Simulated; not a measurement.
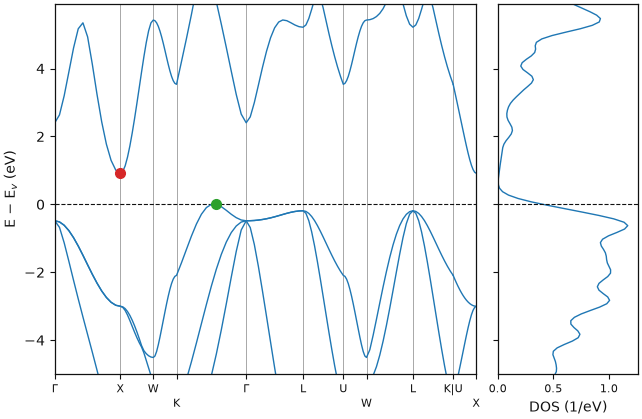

Write a caption that states what the plot shows.

Band structure and density of states of rocksalt GaN, space group Fm-3m, 2 atoms in the primitive cell (cubic a = 4.270 Å). Computed with an electronic-structure code: r2SCAN, built-in PAW, no spin polarisation, no spin-orbit coupling, 11×11×11 k mesh, 500 eV cutoff. Energies are counted from the top of the valence band. The DOS curve is built from the levels of the k mesh with Gaussians 0.55 eV wide, which also blur the band edges; ripples of that width can come from the mesh.

A semiconductor. The gap along this path is 0.91 eV and indirect, from the valence-band top between K and Γ to the conduction-band bottom at X; the smallest direct gap is 2.89 eV, at Γ. The direct gaps are 9.94 eV at W, 5.63 eV at U and 2.89 eV at Γ.

The PAW data sets were made with another functional. LDA, GGA and most meta-GGA functionals understate gaps. The cell is at −8 GPa in this functional. The usual form of GaN is wurtzite.

Timing: the r2SCAN band structure behind this (2 atoms in its input) took 3.3 s of wall time on 2 threads of Arm Neoverse V1, with a peak memory of 0.36 GiB. The host was shared, and the program was a development build.
